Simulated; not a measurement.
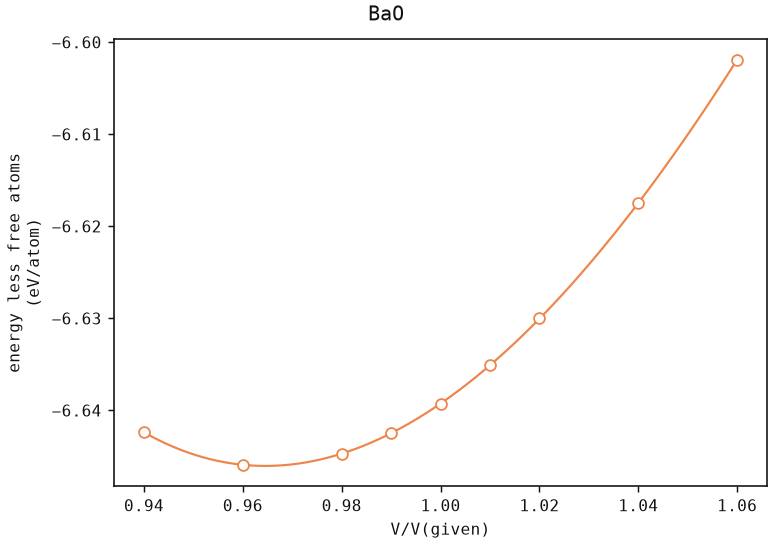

The figure shows the energy less free atoms against V/V(given) for BaO, space group Fm-3m (No. 225).

The given structure:
```
Ba O
1.0
     0.00000    2.75000    2.75000
     2.75000    0.00000    2.75000
     2.75000    2.75000    0.00000
Ba O
1 1
Direct
  0.00000 0.00000 0.00000
  0.50000 0.50000 0.50000
```

Method: periodic Kohn-Sham DFT of a crystal at fixed atoms, scaled to the stated factor times the given cell; pressure positive in compression, energy less spherical unpolarised free atoms. Level: LDA.

method all-electron LAPW; relativity scalar; k mesh 9×9×9; occupations Fermi–Dirac; smearing width 0.02 eV; basis error target 1 (meV/atom); nucleus Gaussian.

V(given) is 20.80 Å³/atom.

From this curve and the settings, what does the calculation give for the pressure at the same points?

The pressure falls from 2.351 GPa at V/V(given) 0.94 to −6.519 GPa at 1.06, and changes sign near 0.96.

| V/V(given) | pressure (GPa) |
| --- | --- |
| 0.94 | 2.351 |
| 0.96 | 0.413 |
| 0.98 | −1.313 |
| 0.99 | −2.104 |
| 1.00 | −2.850 |
| 1.01 | −3.554 |
| 1.02 | −4.218 |
| 1.04 | −5.436 |
| 1.06 | −6.519 |

Keep in mind: no spin-orbit coupling on heavy atoms.

Run times: 9 timed runs behind this (inputs of 2 atoms) needed 7.8 to 12 s of wall time each (median 8.4 s), on one thread of Arm Neoverse V2. Launch command: `dft run input.yaml --threads 1 --pin off --max-ram 3072MiB --backend cpu --events-out ev --progress --plain --runs-dir out`. The hosts were shared with other jobs. The program was a development build.
